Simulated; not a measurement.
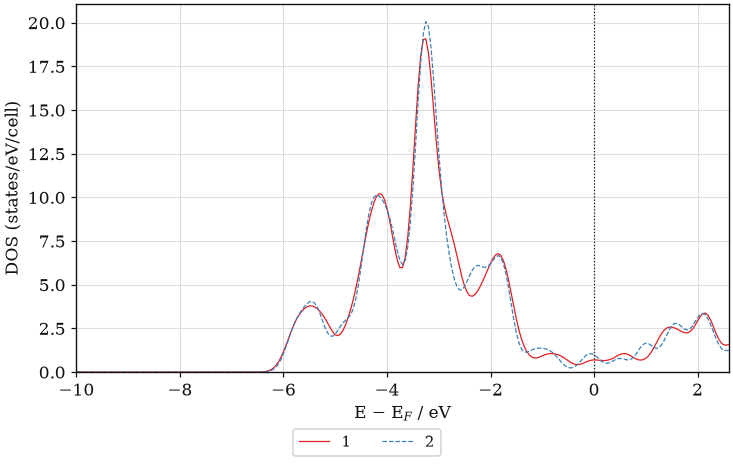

Densities of states of two runs on Li$_{2}$CuP, space group P6_3/mmc, 8 atoms in the cell, each from its own Fermi level, built from the levels of each run's k mesh with Gaussians 0.4 eV wide, which blur the band edges.

Base run: DFT with PBE, PAW plane waves, no spin polarisation, 5×5×3 k mesh, 420 eV cutoff.

The second run changes hamiltonian.dispersion from the default to d4, kpoints.mp_grid.grid from [5, 5, 3] to [6, 6, 4] and scf.convergence.dr2_threshold from the default to 1e-06.

**Which curve is the changed run?**

Curve 1. Both runs have no gap on their mesh. The finer mesh has more levels, so its curve is smoother.

Run times: of two timed runs behind this (inputs of 8 atoms), the shorter took 2.9 s of wall time and the longer 6.1 s, on one thread of Arm Neoverse V1. The hosts were shared with other jobs. The program was a development build.
